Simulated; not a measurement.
The cell of Al2HgS4 (I-4, No. 82). The cell is taken from the end point of a relaxation with the program, DFT, LDA, plane waves, PAW.

```
Al Hg S
1.0
     5.42780    0.00000    0.00000
     0.00000    5.42780    0.00000
     0.00000    0.00000   10.13732
Al Hg S
4 2 8
Direct
  0.50000 0.00000 0.25000
  0.50000 0.50000 0.00000
  0.00000 0.50000 0.75000
  0.00000 0.00000 0.50000
  0.00000 0.00000 0.00000
  0.50000 0.50000 0.50000
  0.22643 0.76872 0.36160
  0.77357 0.23128 0.36160
  0.26872 0.27357 0.13840
  0.73128 0.72643 0.13840
  0.72643 0.26872 0.86160
  0.27357 0.73128 0.86160
  0.76872 0.77357 0.63840
  0.23128 0.22643 0.63840
```

Bond valence s = exp((R0 − d)/b), R0 fitted to published crystal structures with b = 0.37 Å; R0 in Å: Al3+–S 2.139; Hg2+–S 2.292.

Calculate the bond-valence sums (anions within 5 Å).

```json
{"site": "Al1", "x, y, z": "0.500, 0.000, 0.250", "formal valence": "+3", "bond-valence sum": "2.99", "difference": "-0.01"}
{"site": "Al2", "x, y, z": "0.500, 0.500, 0.000", "formal valence": "+3", "bond-valence sum": "3.00", "difference": "0.00"}
{"site": "Hg1", "x, y, z": "0.000, 0.000, 0.000", "formal valence": "+2", "bond-valence sum": "2.28", "difference": "0.28"}
{"site": "S1", "x, y, z": "0.226, 0.769, 0.362", "formal valence": "−2", "bond-valence sum": "2.07", "difference": "0.07"}
```

The global instability index (root mean square of the differences over all atoms) is 0.12 v.u.: moderate strain, common in real structures. Cells relaxed with LDA tend to have short bonds, which raises the sums.

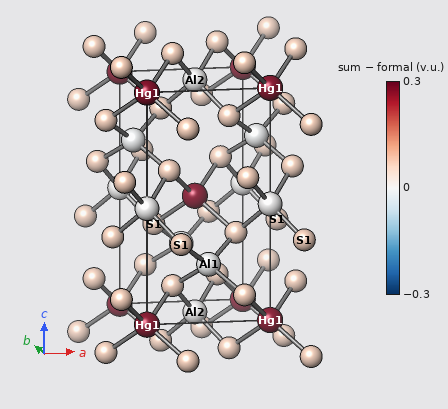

Atoms coloured by sum less the size of the formal valence, view slightly off an axis.

Cost: the LDA relaxation behind this (7 atoms in its input) took 24 s of wall time on 2 threads of AMD EPYC 7R13 (Zen 3), with a peak memory of 0.61 GiB. The command was `dft run input.yaml --threads 2 --pin off --max-ram 29491MiB --backend cpu --events-out ev --progress --plain --runs-dir out`. The host was shared, and the program was a development build.
